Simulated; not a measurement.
## Mo: a failed or faulty run and its cure

System: Mo (I4/mmm, 1 atom in the cell, total charge −4).
Method of run 1: DFT, PBEsol, plane waves, PAW, no spin polarisation.

The structure derives from an entry of the Crystallography Open Database. Some settings of this run were made unusual or wrong on purpose. Text and figures count atoms from 1; the logs count them from 0 in places.

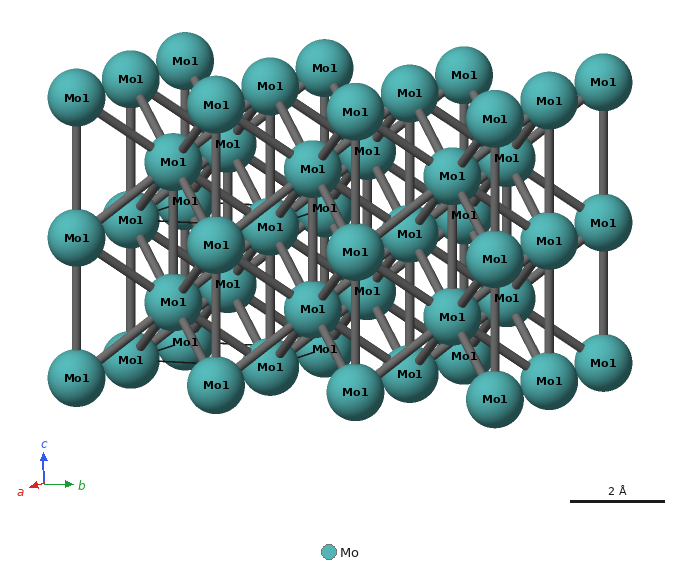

The starting structure (ball-and-stick view of the cell 2 times as large as that of the calculation, set on its symmetry axes, repeated 2 × 3 × 2, seen slightly off an axis; atoms are numbered from 1 in the order of the input). An atom can appear more than once, as a periodic image.

### Input file, run 1
```yaml
crystal:
  lattice:
    - [3.2102321259, 0.0, 0.0]
    - [0.0, 3.2102321259, 0.0]
    - [1.605116063, -1.605116063, 1.5174423951]
  atoms:
    - { symbol: Mo, position: [0.0, 0.0, 0.0] }
basis:
  ecutwfc: 420
kpoints:
  mp_grid: { grid: [11, 11, 22] }
hamiltonian:
  xc: pbesol
scf:
  occupations: { method: gaussian, width: 0.1 }
  max_iter: 60
output:
  forces: true
  eigenvalues: true
  stress: true
relax:
  adjacent_minimum: "off"
  f_tol: 0.01
  max_steps: 50
  cell: { fix: [a, b, gamma], stress_tol: 0.1 }
total_charge: -4
```

Command:
```bash
dft run input.yaml --threads 2 --pin off --max-ram 5120MiB --backend cpu --events-out ev --progress --plain --runs-dir out
```

Hardware: 2 threads of Intel Xeon (Granite Rapids), 32 GiB of memory available, shared host.

### Output, shortened to warnings, some set-up lines, iterations and results (run 1)
```
Basis set: ecut = 420 eV, 313 PW (Γ), exchange–correlation on 48×48×40 points (8 copies of the dense FFT grid, shifted against one another)
Symmetry: 16 space group operations
k-points: 252 of 2662
Initial density: superposition of atomic densities (neutral atoms scaled as one to the charged cell's electrons: chi_scale 0, normalization atom), corrected by the library's trained network
[...]
SCF iter   1: F=—  HF=-4828.464861 eV  |F-HF|=—  |Δ(HF+E_count)|=         —  Δρ=6.34e-1  dr2=6.00e1  ethr=1.77e-3  ⟨swp⟩=5.0  Hψ=15675  notcnv=0
SCF iter   2: F=—  HF=-4808.474132 eV  |F-HF|=—  |Δ(HF+E_count)|=    2.00e1  Δρ=2.71e-1  dr2=1.10e1  ethr=1.77e-3  ⟨swp⟩=3.5  Hψ=10933  notcnv=0  defer=30
SCF iter   3: F=—  HF=-4805.112740 eV  |F-HF|=—  |Δ(HF+E_count)|=    3.36e0  Δρ=3.58e-2  dr2=1.69e-1  ethr=1.77e-3  ⟨swp⟩=3.9  Hψ=9857  notcnv=0  defer=32
SCF iter   4: F=—  HF=-4805.179375 eV  |F-HF|=—  |Δ(HF+E_count)|=   6.66e-2  Δρ=1.54e-2  dr2=2.48e-2  ethr=9.37e-4  ⟨swp⟩=2.3  Hψ=8151  notcnv=0  defer=36
SCF iter   5: F=—  HF=-4805.171533 eV  |F-HF|=—  |Δ(HF+E_count)|=   7.84e-3  Δρ=6.27e-3  dr2=4.11e-3  ethr=1.38e-4  ⟨swp⟩=2.0  Hψ=5462  notcnv=0  defer=37
[... 60 lines ...]
SCF iter   3: F=—  HF=-4768.979134 eV  |F-HF|=—  |Δ(HF+E_count)|=   2.12e-7  Δρ=2.42e-5  dr2=3.49e-8  ethr=5.30e-9  ⟨swp⟩=1.8  Hψ=5035  notcnv=0
SCF iter   4: F=—  HF=-4768.979134 eV  |F-HF|=—  |Δ(HF+E_count)|=   9.48e-9  Δρ=6.02e-6  dr2=1.05e-9  ethr=1.94e-10  ⟨swp⟩=2.0  Hψ=5167  notcnv=0
SCF iter   5: F=-4768.979134 eV  HF=-4768.979134 eV  |F-HF|=9.09e-13  |Δ(HF+E_count)|=  9.64e-11  Δρ=1.17e-6  dr2=3.74e-11  ethr=1.00e-12  ⟨swp⟩=3.0  Hψ=13299  notcnv=0
SCF 9 converged in 5 iterations: F = -4768.979134 eV  dr2 = 3.74e-11
relax step   9: F+E_penalty+E_count = -4768.97913385 eV  Δ(F+E_penalty+E_count) = +1.121e-3 eV  max|allowed force component| = 0.000e0 eV/Å  Δτ_max = 0.0000 Å  P = -107.852 …
basis re-selected at this cell: Δ(F+E_penalty+E_count) = +1.121e-3 eV, ΔP = +0.060 GPa vs the last step (what re-selecting the basis moved, of the pressure what is left beyond the Pulay correction that the steps carried, after the strain that the cell walked since its last selection, with what the …
SCF converged after 5 iterations
Free energy (F): -4768.979134 eV
Harris-Foulkes:  -4768.979134 eV  (|F-HF|=9.09e-13)
Internal energy: -4768.977029 eV  (E = F + TS)
E sigma→0 (E₀):  -4768.978082 eV
Entropy (-TS):   -0.002104 eV (-2.104 meV/atom)
Fermi energy:    34.965063 eV
--- Per-component energies (eV) ---
  E_band       = 188.165350
  E_kinetic    = 605.024233
  E_local      = -617.120345  (includes V_loc(G=0)·N_el)
  E_nonlocal   = 191.901858
  E_hartree    = 248.763447
  E_xc         = -244.193173
  E_vxc        = -309.600451  (∫ρ·V_xc dr)
  E_paw        = -3170.685974  (= ΣΔE_a)
  E_vpaw       = -179.566982  (= ΣTr[D̂ρ^β])
  E_aug_tail   = 0.000045  (compensation charges beyond the density's cutoff)
  E_ewald      = -1782.876421
  E_core_change = 0.209299  (= ΣΔE_core)
  E_smearing   = -0.002104  (= −TS)
  E_closure    = 0.000000  (closes the sum)
  E_deformation_potential = -154.191912  (in the stress; not in F)
  Σ components = -4768.979134   (vs F -4768.979134, Δ=0.00e0)
--- Forces (eV/Å), atoms counted from 1 ---
  atom   1  Mo    -0.00000000    -0.00000000     0.00000000
  max |Σ_I F_I| component: 1.05e-31 eV/Å
--- Stress (GPa, compression-positive) ---
     -161.775188       0.000000       0.000000
        0.000000    -161.775188      -0.000000
        0.000000      -0.000000      -0.006578
  P = ⅓ Tr σ = -107.8523 GPa (-1078.523 kbar)
--- Relaxed structure (8 steps of the walk, 8 accepted, 1 SCFs on fresh bases) ---
  F+E_penalty+E_count = -4768.97913385 eV   max|allowed force component| = 0.000e0 eV/Å   (the final SCF, on the basis selected at the relaxed cell)
  cell:  # Å, volume = 11.6777 Å³
    - [3.2102321259, 4.356707034324899e-22, -5.288882116495302e-11]
    - [4.356677819744197e-22, 3.2102321259, 5.2888801240739205e-11]
    - [1.6051160629686687, -1.6051160629686687, 1.133146191456317]
[...]
```

Q: Diagnose this run and give a change of the input that cures it.

A: This input holds a deliberate fault: a charge that the system can't hold (`total_charge`). So large a charge makes the cell unphysical, and its energy depends on the uniform background. The program still converged; that alone doesn't make its numbers results for the intended system. The cell is charged and computed with a neutralising background, so its energy and pressure depend on the cell and aren't those of a real crystal.

A run of the same system that converges differs from this input as follows (lines with − go, lines with + come):
```diff
-  max_iter: 60
-total_charge: -4
```

### Output, shortened to warnings, some set-up lines, iterations and results (run 2)
```
Basis set: ecut = 420 eV, 313 PW (Γ), exchange–correlation on 48×48×40 points (8 copies of the dense FFT grid, shifted against one another)
Symmetry: 16 space group operations
k-points: 252 of 2662
Initial density: superposition of atomic densities (neutral atoms: chi_scale 0, normalization atom), corrected by the library's trained network
[...]
SCF iter   1: F=—  HF=-4897.434106 eV  |F-HF|=—  |Δ(HF+E_count)|=         —  Δρ=6.18e-3  dr2=4.36e-3  ethr=1.77e-3  ⟨swp⟩=5.0  Hψ=16148  notcnv=0
SCF iter   2: F=—  HF=-4897.432594 eV  |F-HF|=—  |Δ(HF+E_count)|=   1.51e-3  Δρ=2.20e-3  dr2=2.04e-4  ethr=3.12e-5  ⟨swp⟩=2.3  Hψ=6075  notcnv=0
SCF iter   3: F=—  HF=-4897.432576 eV  |F-HF|=—  |Δ(HF+E_count)|=   1.78e-5  Δρ=9.40e-4  dr2=3.43e-5  ethr=1.46e-6  ⟨swp⟩=1.7  Hψ=3537  notcnv=0
SCF iter   4: F=—  HF=-4897.432578 eV  |F-HF|=—  |Δ(HF+E_count)|=   1.44e-6  Δρ=5.32e-5  dr2=1.32e-7  ethr=2.45e-7  ⟨swp⟩=1.8  Hψ=3932  notcnv=0
SCF iter   5: F=-4897.432578 eV  HF=-4897.432578 eV  |F-HF|=4.26e-9  |Δ(HF+E_count)|=   8.89e-8  Δρ=1.23e-5  dr2=6.73e-9  ethr=9.44e-10  ⟨swp⟩=1.7  Hψ=3290  notcnv=0
[... 23 lines ...]
SCF iter   2: F=—  HF=-4897.437387 eV  |F-HF|=—  |Δ(HF+E_count)|=   5.75e-7  Δρ=6.33e-5  dr2=3.76e-8  ethr=1.11e-9  ⟨swp⟩=1.0  Hψ=2795  notcnv=0
SCF iter   3: F=—  HF=-4897.437387 eV  |F-HF|=—  |Δ(HF+E_count)|=   1.79e-7  Δρ=1.61e-6  dr2=2.75e-10  ethr=2.68e-10  ⟨swp⟩=1.0  Hψ=2772  notcnv=0
SCF iter   4: F=-4897.437387 eV  HF=-4897.437387 eV  |F-HF|=9.09e-13  |Δ(HF+E_count)|=  4.73e-11  Δρ=4.17e-7  dr2=6.87e-12  ethr=1.00e-12  ⟨swp⟩=4.9  Hψ=9740  notcnv=0
SCF 5 converged in 4 iterations: F = -4897.437387 eV  dr2 = 6.87e-12
relax step   5: F+E_penalty+E_count = -4897.43738743 eV  Δ(F+E_penalty+E_count) = -3.596e-5 eV  max|allowed force component| = 0.000e0 eV/Å  Δτ_max = 0.0000 Å  P = -8.634 GPa …
basis re-selected at this cell: Δ(F+E_penalty+E_count) = -3.596e-5 eV, ΔP = -0.002 GPa vs the last step (what re-selecting the basis moved, of the pressure what is left beyond the Pulay correction that the steps carried, after the strain that the cell walked since its last selection, with what the …
SCF converged after 4 iterations
Free energy (F): -4897.437387 eV
Harris-Foulkes:  -4897.437387 eV  (|F-HF|=9.09e-13)
Internal energy: -4897.434057 eV  (E = F + TS)
E sigma→0 (E₀):  -4897.435722 eV
Entropy (-TS):   -0.003330 eV (-3.330 meV/atom)
Fermi energy:    20.580685 eV
--- Per-component energies (eV) ---
  E_band       = -61.165405
  E_kinetic    = 440.046859
  E_local      = -795.672817  (includes V_loc(G=0)·N_el)
  E_nonlocal   = 144.325718
  E_hartree    = 261.615489
  E_xc         = -182.166097
  E_vxc        = -228.153199  (∫ρ·V_xc dr)
  E_paw        = -3143.665933  (= ΣΔE_a)
  E_vpaw       = -144.942921  (= ΣTr[D̂ρ^β])
  E_aug_tail   = 0.000039  (compensation charges beyond the density's cutoff)
  E_ewald      = -1622.126616
  E_core_change = 0.209299  (= ΣΔE_core)
  E_smearing   = -0.003330  (= −TS)
  E_closure    = 0.000000  (closes the sum)
  Σ components = -4897.437387   (vs F -4897.437387, Δ=0.00e0)
--- Forces (eV/Å), atoms counted from 1 ---
  atom   1  Mo    -0.00000000     0.00000000     0.00000000
  max |Σ_I F_I| component: 1.23e-32 eV/Å
--- Stress (GPa, compression-positive) ---
      -12.948557      -0.000000       0.000000
       -0.000000     -12.948557      -0.000000
        0.000000      -0.000000      -0.004397
  P = ⅓ Tr σ = -8.6338 GPa (-86.338 kbar)
--- Relaxed structure (4 steps of the walk, 3 accepted, 1 SCFs on fresh bases) ---
  F+E_penalty+E_count = -4897.43738743 eV   max|allowed force component| = 0.000e0 eV/Å   (the final SCF, on the basis selected at the relaxed cell)
  cell:  # Å, volume = 15.8646 Å³
    - [3.2102321259, 4.35671421275524e-22, -5.2888864736371757e-11]
    - [4.356688468373025e-22, 3.2102321259, 5.288886587546346e-11]
    - [1.605116062975362, -1.605116062975362, 1.5394130798680394]
  atoms:
    - { symbol: Mo, position: [0.0, 0.0, 0.0] }
```

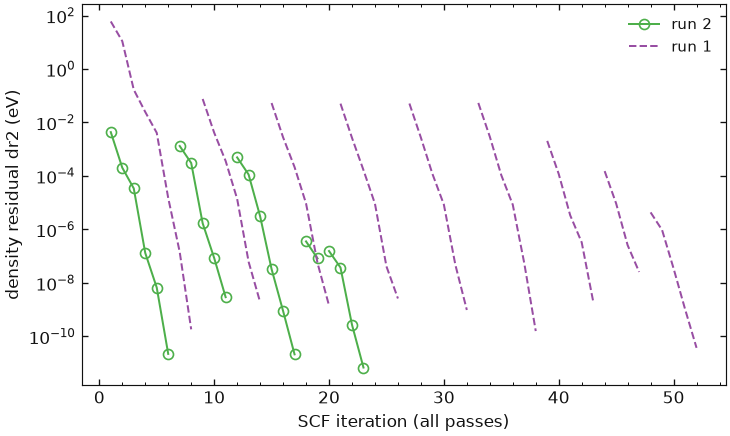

Convergence of the two runs: density residual dr2 against the SCF iteration. A break in a curve parts two SCF passes. Run 2 takes 23 iterations in all, and run 1 takes 52.

### The two runs side by side

| quantity | run 1 | run 2 |
| --- | --- | --- |
| outcome | converged | converged |
| free energy per atom (eV) | −4768.9791 | −4897.4374 |
| energy per atom, smearing taken to zero (eV) | −4768.9781 | −4897.4357 |
| gap on the mesh (eV) | 0.00 | 0.00 |
| pressure (GPa) | −107.85 | −8.63 |
| volume per atom (Å³) | 11.68 | 15.86 |
| largest force (eV/Å) | 0.000 | 0.000 |
| SCF iterations | 52 | 23 |
| irreducible k-points | 252 | 252 |
| wall time (shared host) | 10 s | 4.4 s |

The total energies belong to different systems, so their difference says nothing on which is more stable or more accurate. The pressure goes from −107.85 to −8.63 GPa. The volume per atom goes from 11.68 to 15.86 Å³. A charged cell is computed with a uniform neutralising background, so its energy and pressure depend on the cell and aren't those of a real crystal. The SCF takes 23 iterations over all geometry steps against 52. On the same kind of shared host run 2 took about 0.42 times as long.
